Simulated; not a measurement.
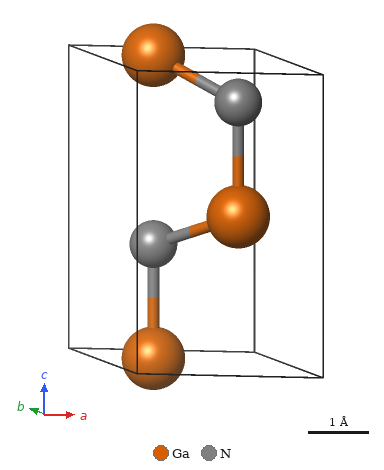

View slightly off an axis, drawn as a ball-and-stick model. Atoms at the boundary of the conventional unit cell (the box) are drawn once for each face, edge or corner they touch. Cell: a = 3.18 Å, b = 3.18 Å, c = 5.18 Å, α = 90.00°, β = 90.00°, γ = 120.00°.

Its origin is a structure as deposited in the Crystallography Open Database. Earlier steps of the study, as a rule a relaxation of our own, may have changed the cell and positions, so they can lie some per cent off the listed ones. The program was used for an electronic-structure calculation on it.

What structure is drawn here?

The structure is one of GaN. The structure has P6_3mc (No. 186) symmetry and a primitive hexagonal lattice. In terms of structure types, this is wurtzite. Counting shared atoms by their share gives 2 Ga, 2 N, or 4 atoms. The Ga atoms are each bonded to four N in a tetrahedral arrangement at about 1.9 Å. N bonds to four Ga in a tetrahedral arrangement at about 1.9 Å. The bonds build a three-dimensional framework.

All computed values are from the program, DFT r2SCAN, scalar-relativistic, plane waves, PAW. Settings: E_cut = 500 eV, an 8×8×4 sampling of the Brillouin zone, Gaussian smearing of 0.05 eV, no spin polarisation.

Predict the gap.

A semiconductor at this level, with a gap of 2.35 eV, direct.

How are the electrons shared out in a Bader analysis?

Ga +1.66 e; N -1.66 e.

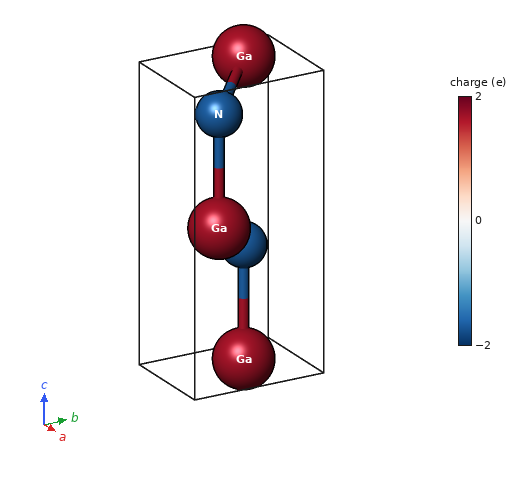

The atoms coloured by those charges. The run's cell of 4 atoms is drawn, so axes and origin can differ from the first picture.

Is the structure relaxed at this level of theory?

Yes. All forces vanish to within 0.01 eV/Å. The pressure is 0.0 GPa, close to zero.

Timing: the r2SCAN single point behind this (4 atoms in its input) took 21 s of wall time on 4 threads of Arm Neoverse V1, with a peak memory of 0.48 GiB. Launch command: `dft run input.yaml --threads 4 --pin off --max-ram 7168MiB --backend cpu --events-out ev --progress --plain --runs-dir out`. The host was shared, and the program was a development build.
